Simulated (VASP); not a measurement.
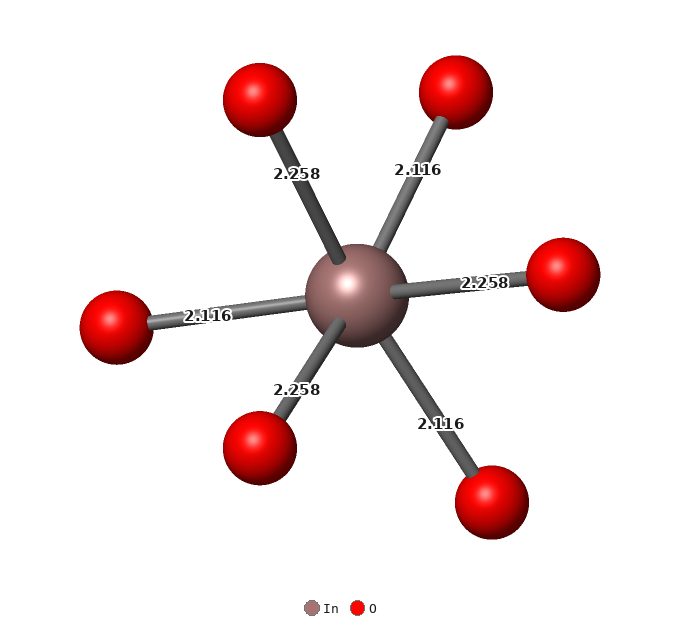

The surroundings of site In1 (at 0.667, 0.333, 0.191) in In2O3 in space group R-3c, with bond lengths in Å.

Origin of the cell: an entry of the Crystallography Open Database, as set up for an electronic-structure calculation.

```yaml
crystal:
  lattice:
    - [5.48700, 0.00000, 0.00000]
    - [-2.74350, 4.75188, 0.00000]
    - [0.00000, 0.00000, 14.51000]
  atoms:
    - { symbol: In, position: [0.66667, 0.33333, 0.19064] }
    - { symbol: In, position: [0.33333, 0.66667, 0.30936] }
    - { symbol: In, position: [0.00000, 0.00000, 0.14269] }
    - { symbol: In, position: [0.33333, 0.66667, 0.02398] }
    - { symbol: O, position: [0.96467, 0.63133, 0.08333] }
    - { symbol: O, position: [0.66667, 0.03533, 0.08333] }
    - { symbol: O, position: [0.36867, 0.33333, 0.08333] }
    - { symbol: O, position: [0.70200, 0.70200, 0.25000] }
    - { symbol: O, position: [0.00000, 0.29800, 0.25000] }
    - { symbol: O, position: [0.29800, 0.00000, 0.25000] }
    - { symbol: In, position: [0.33333, 0.66667, 0.52398] }
    - { symbol: In, position: [0.00000, 0.00000, 0.64269] }
    - { symbol: In, position: [0.66667, 0.33333, 0.47602] }
    - { symbol: In, position: [0.00000, 0.00000, 0.35731] }
    - { symbol: O, position: [0.63133, 0.96467, 0.41667] }
    - { symbol: O, position: [0.33333, 0.36867, 0.41667] }
    - { symbol: O, position: [0.03533, 0.66667, 0.41667] }
    - { symbol: O, position: [0.36867, 0.03533, 0.58333] }
    - { symbol: O, position: [0.66667, 0.63133, 0.58333] }
    - { symbol: O, position: [0.96467, 0.33333, 0.58333] }
    - { symbol: In, position: [0.00000, 0.00000, 0.85731] }
    - { symbol: In, position: [0.66667, 0.33333, 0.97602] }
    - { symbol: In, position: [0.33333, 0.66667, 0.80936] }
    - { symbol: In, position: [0.66667, 0.33333, 0.69064] }
    - { symbol: O, position: [0.29800, 0.29800, 0.75000] }
    - { symbol: O, position: [0.00000, 0.70200, 0.75000] }
    - { symbol: O, position: [0.70200, 0.00000, 0.75000] }
    - { symbol: O, position: [0.03533, 0.36867, 0.91667] }
    - { symbol: O, position: [0.33333, 0.96467, 0.91667] }
    - { symbol: O, position: [0.63133, 0.66667, 0.91667] }
```

Bond valence s = exp((R0 − d)/b), R0 fitted to published crystal structures with b = 0.37 Å; R0 in Å: In3+–O 1.892.

**Calculate the bond-valence sum of In1 from the bonds drawn.**

3 × 0.546 + 3 × 0.372 = 2.75 v.u., against a formal valence of 3: underbonded (bonds long for this ion) by 0.25.

**And over the whole structure?**

| site | x, y, z | formal valence | bond-valence sum | difference |
| --- | --- | --- | --- | --- |
| In1 | 0.667, 0.333, 0.191 | +3 | 2.81 | -0.19 |
| O1 | 0.965, 0.631, 0.083 | −2 | 1.87 | -0.13 |

These sums include all anions within 5 Å. The global instability index (root mean square of the differences over all atoms) is 0.16 v.u.: moderate strain, common in real structures. The cell was not relaxed for this table, and a volume that is off by a few per cent shifts all sums together.

The PBE single point behind this (10 atoms in its input) took 2.5 min of wall time on one MPI rank of Intel Xeon 6975P-C (Granite Rapids). Launch command: `mpirun -np 1 vasp_std > vasp.out`. The host was shared with other jobs, which can slow a run.
